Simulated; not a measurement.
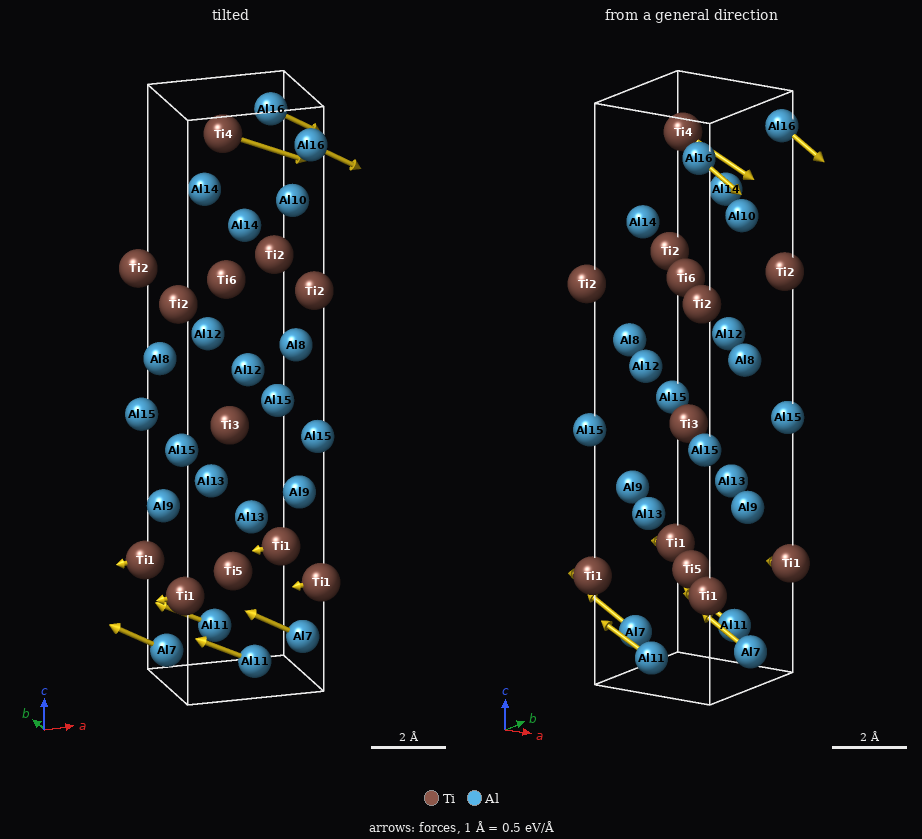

The crystal in a spheres-only representation, seen slightly off an axis and from a general direction. The parallelepiped is the simulation cell. The arrows are the computed forces on the atoms.

System: Ti3Al5. Method used: DFT PBEsol, scalar-relativistic, plane waves, PAW. It ran with 420 eV cutoff, a 10×10×3 grid in reciprocal space, Gaussian smearing of 0.15 eV, no spin polarisation.

> Is the structure at rest?

No. The atoms still feel forces of up to about 1.1 eV/Å, far above a usual threshold of 0.01 to 0.03 eV/Å.

> Name the atom under the greatest force.

Ti4, about 1.1 eV/Å.

Source of the structure: a structure listed in the Materials Project. The cell was then strained or its atoms displaced on purpose. The program was used for an electronic-structure calculation on it.

The PBEsol single point behind this (16 atoms in its input) took 55 s of wall time on 2 threads of Arm Neoverse V2, with a peak memory of 1.3 GiB. The host was shared with other jobs. The program was a development build.
